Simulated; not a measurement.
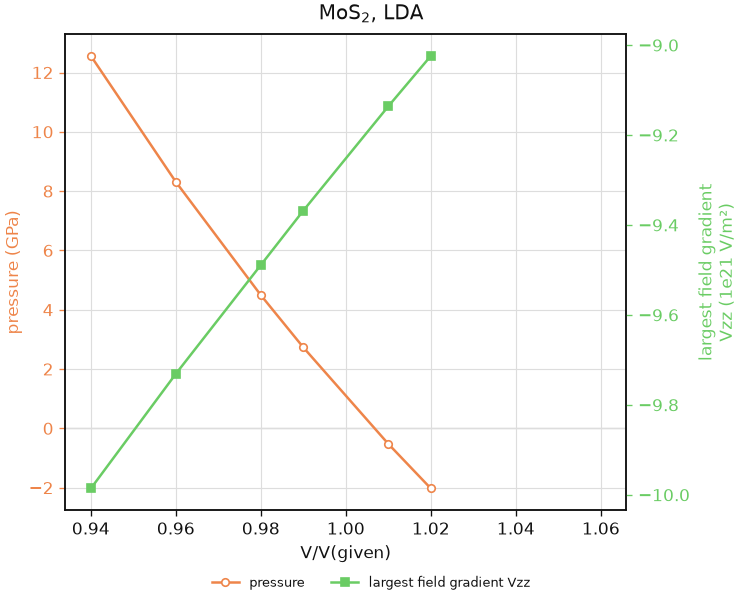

The picture above shows the pressure and largest field gradient Vzz against V/V(given) for MoS₂, space group P6_3/mmc (No. 194).

Cell as given: a = 3.161 Å, b = 3.161 Å, c = 12.295 Å, α = 90.00°, β = 90.00°, γ = 120.00°; 6 atoms.

How it was computed, with an electronic-structure code: periodic Kohn-Sham DFT of a crystal at fixed atoms, scaled to the stated factor times the given cell; pressure positive in compression. Level: LDA.

```csv
setting,value
method,frozen-core PAW
relativity,scalar
k mesh,10×10×3
occupations,Fermi–Dirac
smearing width,0.03 eV
wave cutoff,420 eV
PAW set,soft_2
```

V(given) is 17.73 Å³/atom.

The points at V/V(given) 1.04 and 1.06 are left out of the plot. What values does the calculation give there?

```json
{"V/V(given)": "1.04", "pressure (GPa)": "-4.8", "largest field gradient Vzz (1e21 V/m²)": "-8.806"}
{"V/V(given)": "1.06", "pressure (GPa)": "-7.3", "largest field gradient Vzz (1e21 V/m²)": "-8.596"}
```

Keep in mind: PAW files made with PBE; field gradient without spin-orbit coupling on heavy atoms; the atomic fractions, and in a volume scan the shape, are frozen while scaling, which makes layered, chain and framework solids too stiff.

Time and hardware: 8 timed runs behind this (inputs of 6 atoms) needed 3.4 to 4.3 s of wall time each (median 3.7 s), on 2 threads of Arm Neoverse V1. Launch command: `dft run input.yaml --threads 2 --pin off --max-ram 8192MiB --backend cpu --events-out ev --progress --plain --runs-dir out`. The hosts were shared, and the program was a development build.
